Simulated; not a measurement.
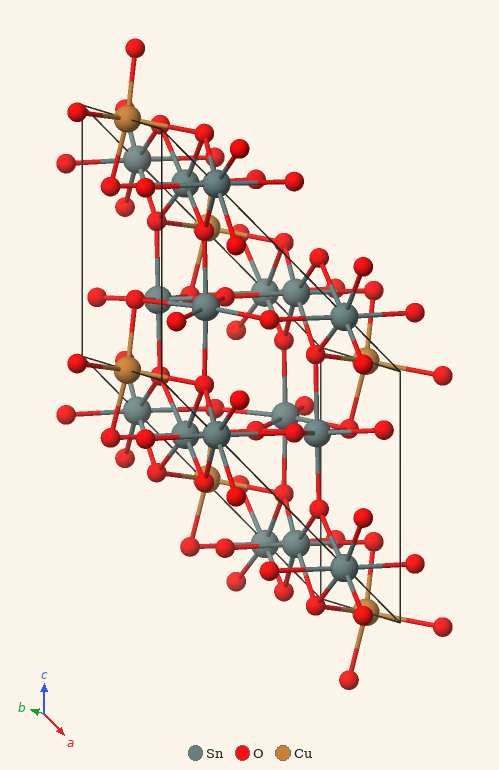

Shown here is a ball-and-stick view of the crystal, taken slightly off an axis. The conventional unit cell is outlined; an atom on or near a face, edge or corner is repeated at each equivalent position. Some neighbours outside the box are added.

What is this?

- Its composition is CuSn$_{4}$O$_{8}$.
- Space group C2 (No. 5), lattice base-centred monoclinic.
- In the cell are 2 Cu, 8 Sn, 16 O, which makes 2 formula units.
- Neighbours within bonding distance: Cu 4, Sn 6 and O 3 to 4 (mean 3.5). Some metal-metal contacts may not be counted.

The cell started as a structure listed in the Materials Project, repeated into a supercell with a point defect put in. Later steps of the study changed the cell or its atoms. The program was used for an electronic-structure calculation on it.

Run time: the PBE path search behind this (13 atoms in its input) took 80 s (wall time) on 4 threads of Arm Neoverse V1, with a peak memory of 1 GiB. The host was shared with other jobs. The program was a development build.
